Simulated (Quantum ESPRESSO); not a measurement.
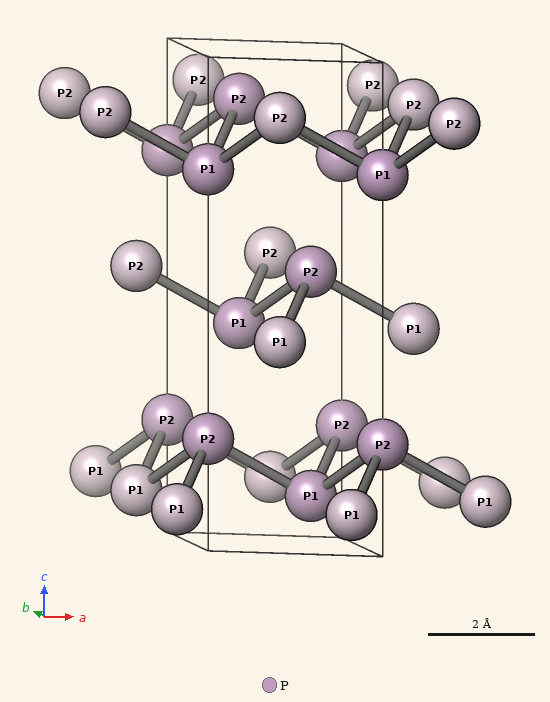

Figure 1. The structure as given in the input (ball-and-stick view of the cell 3 times as large as that of the calculation, set on its symmetry axes, seen slightly off an axis; neighbours outside the cell are drawn fainter; atoms are numbered from 1 in the order of the input). An atom can appear more than once, as a periodic image.

# Single-point calculation, with input and output: P (part 1 of 2)

- system: P (R-3m, 2 atoms in the cell)
- method: Kohn-Sham DFT of a periodic cell, PBEsol, GBRV 1.5 PBEsol, no spin polarisation (Quantum ESPRESSO 7.5)

The structure derives from a Materials Project entry. The volume is scaled by 1.02.

The program's output:
```
This program is part of the open-source Quantum ESPRESSO suite
     for quantum simulation of materials; please cite
         "P. Giannozzi et al., J. Phys.:Condens. Matter 21 395502 (2009);
         "P. Giannozzi et al., J. Phys.:Condens. Matter 29 465901 (2017);
         "P. Giannozzi et al., J. Chem. Phys. 152 154105 (2020);
          URL
     in publications or presentations arising from this work. More details at

     Message from routine setup:
     using ibrav=0 with symmetry is DISCOURAGED, use correct ibrav instead

     K-points division:     npool     =       2
     Subspace diagonalization in iterative solution of the eigenvalue problem:
     a serial algorithm will be used

     G-vector sticks info
     --------------------
     sticks:   dense  smooth     PW     G-vecs:    dense   smooth      PW
     Sum        1175     581    195                25595     9013    1707

     Using Slab Decomposition

     bravais-lattice index     =            0
     lattice parameter (alat)  =       7.0577  a.u.
     unit-cell volume          =     222.2443 (a.u.)^3
     number of atoms/cell      =            2
     number of atomic types    =            1
     number of electrons       =        10.00
     number of Kohn-Sham states=           10
     kinetic-energy cutoff     =      45.0000  Ry
     charge density cutoff     =     360.0000  Ry
     scf convergence threshold =      4.0E-10
     mixing beta               =       0.5000
     number of iterations used =            8  plain     mixing
     Exchange-correlation= SLA  PW   PSX  PSC
                           (   1   4  10   8   0   0   0)

     celldm(1)=   7.057734  celldm(2)=   0.000000  celldm(3)=   0.000000
     celldm(4)=   0.000000  celldm(5)=   0.000000  celldm(6)=   0.000000

     crystal axes: (cart. coord. in units of alat)
               a(1) = (   0.465127   0.268541   0.843529 )
               a(2) = (  -0.465127   0.268541   0.843529 )
               a(3) = (   0.000000  -0.537083   0.843529 )

     reciprocal axes: (cart. coord. in units 2 pi/alat)
               b(1) = (  1.074974  0.620637  0.395165 )
               b(2) = ( -1.074974  0.620637  0.395165 )
               b(3) = (  0.000000 -1.241273  0.395165 )

     PseudoPot. # 1 for P  read from file:
     p_pbesol_v1.5.uspp.F.UPF
     Pseudo is Ultrasoft + core correction, Zval =  5.0
     Generated by new atomic code, or converted to UPF format
     Using radial grid of  903 points,  6 beta functions with:
                l(1) =   0
                l(2) =   0
                l(3) =   1
                l(4) =   1
                l(5) =   2
                l(6) =   2
     Q(r) pseudized with  8 coefficients,  rinner =    1.300   1.300   1.300
                                                       1.300   1.300

     atomic species   valence    mass     pseudopotential
     P                 5.00    30.97380     P ( 1.00)

     12 Sym. Ops., with inversion, found

   Cartesian axes

     site n.     atom                  positions (alat units)
         1        P      tau(   1) = (   0.0000000   0.0000000   1.9559418  )
         2        P      tau(   2) = (   0.0000000  -0.0000000   0.5746466  )

     number of k points=    85  Fermi-Dirac smearing, width (Ry)=  0.0037
                       cart. coord. in units 2pi/alat
        k(    1) = (   0.0000000   0.0000000   0.0000000), wk =   0.0027435
        k(    2) = (   0.0000000  -0.1379193   0.0439072), wk =   0.0164609
        k(    3) = (   0.0000000  -0.2758385   0.0878144), wk =   0.0164609
        k(    4) = (   0.0000000  -0.4137578   0.1317217), wk =   0.0164609
        k(    5) = (   0.0000000  -0.5516770   0.1756289), wk =   0.0164609
        k(    6) = (  -0.1194416  -0.0689596   0.0878144), wk =   0.0164609
        k(    7) = (  -0.1194416  -0.2068789   0.1317217), wk =   0.0329218
        k(    8) = (  -0.1194416  -0.3447981   0.1756289), wk =   0.0329218
        k(    9) = (  -0.1194416  -0.4827174   0.2195361), wk =   0.0329218
        k(   10) = (  -0.1194416   0.6206367  -0.1317217), wk =   0.0329218
        k(   11) = (  -0.1194416   0.4827174  -0.0878144), wk =   0.0329218
        k(   12) = (  -0.1194416   0.3447981  -0.0439072), wk =   0.0329218
        k(   13) = (  -0.1194416   0.2068789  -0.0000000), wk =   0.0164609
        k(   14) = (  -0.2388832  -0.1379193   0.1756289), wk =   0.0164609
        k(   15) = (  -0.2388832  -0.2758385   0.2195361), wk =   0.0329218
        k(   16) = (  -0.2388832  -0.4137578   0.2634433), wk =   0.0329218
        k(   17) = (  -0.2388832   0.6895963  -0.0878144), wk =   0.0329218
        k(   18) = (  -0.2388832   0.5516770  -0.0439072), wk =   0.0329218
        k(   19) = (  -0.2388832   0.4137578   0.0000000), wk =   0.0164609
        k(   20) = (  -0.3583247  -0.2068789   0.2634433), wk =   0.0164609
        k(   21) = (  -0.3583247  -0.3447981   0.3073506), wk =   0.0329218
        k(   22) = (  -0.3583247   0.7585559  -0.0439072), wk =   0.0329218
        k(   23) = (  -0.3583247   0.6206367  -0.0000000), wk =   0.0164609
        k(   24) = (  -0.4777663  -0.2758385   0.3512578), wk =   0.0164609
        k(   25) = (  -0.4777663   0.8275155   0.0000000), wk =   0.0164609
        k(   26) = (   0.0000000   0.0000000   0.1317217), wk =   0.0054870
        k(   27) = (   0.0000000  -0.1379193   0.1756289), wk =   0.0164609
        k(   28) = (   0.0000000  -0.2758385   0.2195361), wk =   0.0164609
        k(   29) = (   0.0000000  -0.4137578   0.2634433), wk =   0.0164609
        k(   30) = (   0.0000000   0.6895963  -0.0878144), wk =   0.0164609
        k(   31) = (   0.0000000   0.5516770  -0.0439072), wk =   0.0164609
        k(   32) = (   0.0000000   0.4137578   0.0000000), wk =   0.0164609
        k(   33) = (   0.0000000   0.2758385   0.0439072), wk =   0.0164609
        k(   34) = (  -0.1194416  -0.0689596   0.2195361), wk =   0.0164609
        k(   35) = (  -0.1194416  -0.2068789   0.2634433), wk =   0.0329218
        k(   36) = (  -0.1194416  -0.3447981   0.3073506), wk =   0.0329218
        k(   37) = (  -0.1194416   0.7585559  -0.0439072), wk =   0.0329218
        k(   38) = (  -0.1194416   0.6206367  -0.0000000), wk =   0.0329218
        k(   39) = (  -0.1194416   0.4827174   0.0439072), wk =   0.0329218
        k(   40) = (  -0.1194416   0.3447981   0.0878144), wk =   0.0329218
        k(   41) = (  -0.2388832  -0.1379193   0.3073506), wk =   0.0164609
        k(   42) = (  -0.2388832  -0.2758385   0.3512578), wk =   0.0329218
        k(   43) = (  -0.2388832   0.8275155   0.0000000), wk =   0.0329218
        k(   44) = (  -0.2388832   0.6895963   0.0439072), wk =   0.0329218
        k(   45) = (  -0.2388832   0.5516770   0.0878144), wk =   0.0329218
        k(   46) = (  -0.2388832   0.4137578   0.1317217), wk =   0.0329218
        k(   47) = (  -0.3583247  -0.2068789   0.3951650), wk =   0.0164609
        k(   48) = (  -0.3583247   0.8964752   0.0439072), wk =   0.0329218
        k(   49) = (  -0.3583247   0.7585559   0.0878144), wk =   0.0329218
        k(   50) = (  -0.3583247   0.6206367   0.1317217), wk =   0.0329218
        k(   51) = (  -0.3583247   0.4827174   0.1756289), wk =   0.0329218
        k(   52) = (   0.5972079   0.3447981  -0.3073506), wk =   0.0164609
        k(   53) = (   0.5972079   0.2068789  -0.2634433), wk =   0.0329218
        k(   54) = (   0.5972079   0.0689596  -0.2195361), wk =   0.0329218
        k(   55) = (   0.4777663   0.2758385  -0.2195361), wk =   0.0164609
        k(   56) = (   0.4777663   0.1379193  -0.1756289), wk =   0.0329218
        k(   57) = (   0.3583247   0.2068789  -0.1317217), wk =   0.0164609
        k(   58) = (   0.0000000   0.0000000   0.2634433), wk =   0.0054870
        k(   59) = (   0.0000000  -0.1379193   0.3073506), wk =   0.0164609
        k(   60) = (   0.0000000  -0.2758385   0.3512578), wk =   0.0164609
        k(   61) = (   0.0000000   0.8275155   0.0000000), wk =   0.0164609
        k(   62) = (   0.0000000   0.6895963   0.0439072), wk =   0.0164609
        k(   63) = (   0.0000000   0.5516770   0.0878144), wk =   0.0164609
        k(   64) = (  -0.1194416  -0.0689596   0.3512578), wk =   0.0164609
        k(   65) = (  -0.1194416  -0.2068789   0.3951650), wk =   0.0329218
        k(   66) = (  -0.1194416   0.8964752   0.0439072), wk =   0.0329218
        k(   67) = (  -0.1194416   0.7585559   0.0878144), wk =   0.0329218
        k(   68) = (  -0.1194416   0.6206367   0.1317217), wk =   0.0329218
        k(   69) = (  -0.2388832  -0.1379193   0.4390722), wk =   0.0164609
        k(   70) = (  -0.2388832   0.9654348   0.0878144), wk =   0.0329218
        k(   71) = (  -0.2388832   0.8275155   0.1317217), wk =   0.0329218
        k(   72) = (  -0.2388832   0.6895963   0.1756289), wk =   0.0329218
        k(   73) = (   0.7166495   0.4137578  -0.2634433), wk =   0.0164609
        k(   74) = (   0.7166495   0.2758385  -0.2195361), wk =   0.0329218
        k(   75) = (   0.5972079   0.3447981  -0.1756289), wk =   0.0164609
        k(   76) = (   0.0000000  -0.0000000   0.3951650), wk =   0.0054870
        k(   77) = (   0.0000000  -0.1379193   0.4390722), wk =   0.0164609
        k(   78) = (   0.0000000   0.9654348   0.0878144), wk =   0.0164609
        k(   79) = (   0.0000000   0.8275155   0.1317217), wk =   0.0164609
        k(   80) = (  -0.1194416  -0.0689596   0.4829795), wk =   0.0164609
        k(   81) = (  -0.1194416   1.0343944   0.1317217), wk =   0.0329218
        k(   82) = (  -0.1194416   0.8964752   0.1756289), wk =   0.0329218
        k(   83) = (   0.8360911   0.4827174  -0.2195361), wk =   0.0164609
        k(   84) = (   0.0000000   0.0000000   0.5268867), wk =   0.0054870
        k(   85) = (   0.0000000   1.1033541   0.1756289), wk =   0.0164609

     Dense  grid:    25595 G-vectors     FFT dimensions: (  45,  45,  45)

     Smooth grid:     9013 G-vectors     FFT dimensions: (  32,  32,  32)

     Initial potential from superposition of free atoms

     starting charge       9.9997, renormalised to      10.0000
     Starting wfcs are    8 randomized atomic wfcs +    2 random wfcs

     Self-consistent Calculation

     iteration #  1     ecut=    45.00 Ry     beta= 0.50
     Davidson diagonalization with overlap
     ethr =  1.00E-02,  avg # of iterations =  6.6

     Threshold (ethr) on eigenvalues was too large:
     Diagonalizing with lowered threshold

     Davidson diagonalization with overlap
     ethr =  1.65E-04,  avg # of iterations =  3.6

     total energy              =     -30.96036836 Ry
     estimated scf accuracy    <       0.01685171 Ry

     iteration #  2     ecut=    45.00 Ry     beta= 0.50
     Davidson diagonalization with overlap
     ethr =  1.69E-04,  avg # of iterations =  1.0

     total energy              =     -30.95979702 Ry
     estimated scf accuracy    <       0.00363602 Ry

     iteration #  3     ecut=    45.00 Ry     beta= 0.50
     Davidson diagonalization with overlap
     ethr =  3.64E-05,  avg # of iterations =  1.4

     total energy              =     -30.95989192 Ry
     estimated scf accuracy    <       0.00001538 Ry

     iteration #  4     ecut=    45.00 Ry     beta= 0.50
     Davidson diagonalization with overlap
     c_bands:  1 eigenvalues not converged
     ethr =  1.54E-07,  avg # of iterations =  8.4

     total energy              =     -30.96000738 Ry
     estimated scf accuracy    <       0.00000049 Ry

     iteration #  5     ecut=    45.00 Ry     beta= 0.50
     Davidson diagonalization with overlap
     ethr =  4.89E-09,  avg # of iterations =  4.3

     total energy              =     -30.96000783 Ry
     estimated scf accuracy    <       0.00000005 Ry

     iteration #  6     ecut=    45.00 Ry     beta= 0.50
     Davidson diagonalization with overlap
     ethr =  5.24E-10,  avg # of iterations =  3.3

     total energy              =     -30.96000786 Ry
     estimated scf accuracy    <          8.3E-09 Ry

     iteration #  7     ecut=    45.00 Ry     beta= 0.50
     Davidson diagonalization with overlap
     ethr =  8.31E-11,  avg # of iterations =  2.6

     End of self-consistent calculation

          k = 0.0000 0.0000 0.0000 (  1129 PWs)   bands (ev):

    -6.5359   6.0857   6.7162   6.9562   6.9562  11.0762  12.3973  12.3973
    15.5315  15.5315

          k = 0.0000-0.1379 0.0439 (  1139 PWs)   bands (ev):

    -6.3389   4.6450   6.6273   6.8048   7.6539  11.5031  12.3297  12.3805
    14.4812  14.9725

          k = 0.0000-0.2758 0.0878 (  1129 PWs)   bands (ev):

    -5.7524   2.5056   6.4251   6.4847   8.3179  11.1753  11.6591  11.7882
    14.9294  15.4985

          k = 0.0000-0.4138 0.1317 (  1136 PWs)   bands (ev):

    -4.7942   0.3614   6.1959   6.3890   8.7627  10.3292  10.6731  10.8660
    16.2570  17.1132

          k = 0.0000-0.5517 0.1756 (  1136 PWs)   bands (ev):

    -3.5545  -1.5058   6.0377   6.4646   9.0855   9.6015  10.0289  10.4121
    17.8094  19.3675

          k =-0.1194-0.0690 0.0878 (  1136 PWs)   bands (ev):

    -6.2907   4.5532   6.1314   6.5109   8.4400  11.3854  11.5424  12.9253
    14.4553  15.7840

          k =-0.1194-0.2069 0.1317 (  1138 PWs)   bands (ev):

    -5.8528   3.1363   5.6047   6.1733   8.7610  10.8862  11.9861  13.0185
    13.9979  15.7011

          k =-0.1194-0.3448 0.1756 (  1142 PWs)   bands (ev):

    -5.0375   1.1696   5.3314   5.8665   8.3804  10.9402  11.8853  12.2485
    14.4042  17.0555

          k =-0.1194-0.4827 0.2195 (  1136 PWs)   bands (ev):

    -3.8875  -0.7665   5.0827   5.9226   8.0330  10.7070  10.9778  11.9647
    16.4379  18.3683

          k =-0.1194 0.6206-0.1317 (  1133 PWs)   bands (ev):

    -3.0286  -1.8588   4.8864   6.3481   7.9841  10.0139  10.6415  12.1229
    17.6772  19.1268

          k =-0.1194 0.4827-0.0878 (  1135 PWs)   bands (ev):

    -4.1902  -0.3406   4.8990   6.8849   8.1050   9.9051  10.5090  12.3922
    16.1728  17.0866

          k =-0.1194 0.3448-0.0439 (  1137 PWs)   bands (ev):

    -5.2698   1.6138   5.2088   7.2272   8.0510  10.5185  10.8837  12.5412
    14.5472  16.1988

          k =-0.1194 0.2069-0.0000 (  1133 PWs)   bands (ev):

    -5.9958   3.4721   5.8989   7.1667   7.7474  11.4725  11.7668  12.3591
    13.8403  15.5143

          k =-0.2389-0.1379 0.1756 (  1129 PWs)   bands (ev):

    -5.5701   2.9888   4.8882   5.6547   7.7711  10.9006  12.2644  13.9432
    15.2055  16.5571

          k =-0.2389-0.2758 0.2195 (  1136 PWs)   bands (ev):

    -4.9147   1.7883   4.3512   5.2347   6.8967  11.3601  13.1829  13.9019
    14.3337  18.0644

          k =-0.2389-0.4138 0.2634 (  1141 PWs)   bands (ev):

    -3.9175   0.1145   3.7408   5.1811   6.5503  12.5169  13.0384  13.1572
    14.4399  19.2719

          k =-0.2389 0.6896-0.0878 (  1137 PWs)   bands (ev):

    -2.7233  -1.4753   3.2828   5.6081   6.6070  11.5568  12.4445  14.1529
    15.7880  18.4631

          k =-0.2389 0.5517-0.0439 (  1142 PWs)   bands (ev):

    -3.2516  -0.9476   3.2478   6.3709   6.9912  10.7264  11.7009  14.2265
    16.3132  17.7997

          k =-0.2389 0.4138 0.0000 (  1135 PWs)   bands (ev):

    -4.4193   0.4735   3.8569   7.2770   7.4737  10.2163  11.0483  13.8330
    14.5385  17.5093

          k =-0.3583-0.2069 0.2634 (  1129 PWs)   bands (ev):

    -4.4393   1.5428   3.7999   4.9236   5.6841  10.3356  14.8254  14.9309
    16.2304  17.6592
```

Time and hardware: the PBEsol single point behind this (2 atoms in its input) took 7.3 s (wall time) on 2 MPI ranks of Arm Neoverse V2. Command: `OMP_NUM_THREADS=1 mpirun -n 2 pw.x -nk 2 -in pw.in > pw.out`. The host was shared with other jobs, which can slow a run.
